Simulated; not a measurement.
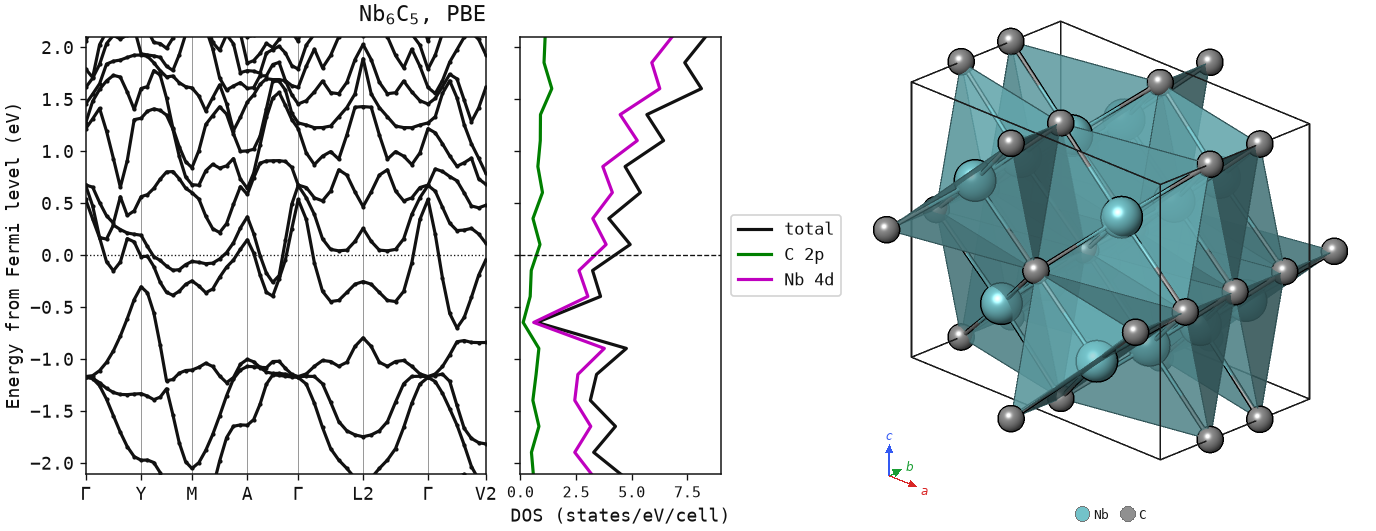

Describe the figure.

Band structure and density of states of Nb6C5, space group C2/m, 11 atoms in the cell, a database entry, rescaled, beside the structure. DFT with PBE, PAW plane waves, no spin polarisation, 5×5×5 k mesh, 420 eV cutoff. Energies are counted from the Fermi level. The path runs straight from each named point to the next. The partial curves are projected on Löwdin-orthogonalised atomic shells.

A metal: 2 bands cross the Fermi level along this path. The last band that the electron count would fill rises to 0.53 eV above the Fermi level at Γ, leaving holes there, and the next band dips to 0.26 eV below it between A and Γ, holding electrons: an overlap of 0.80 eV. Bands cross the Fermi level on every line of the path. At Γ the nearest levels lie 1.17 eV below and 0.53 eV above the Fermi level.

The atoms aren't at rest in this cell (largest force 0.6 eV/Å), so the relaxed material can differ. The cell is at 11 GPa in this functional.

The run behind this (11 atoms in its input) took 28 s (wall time) on one thread (processor not recorded). The program was a development build.
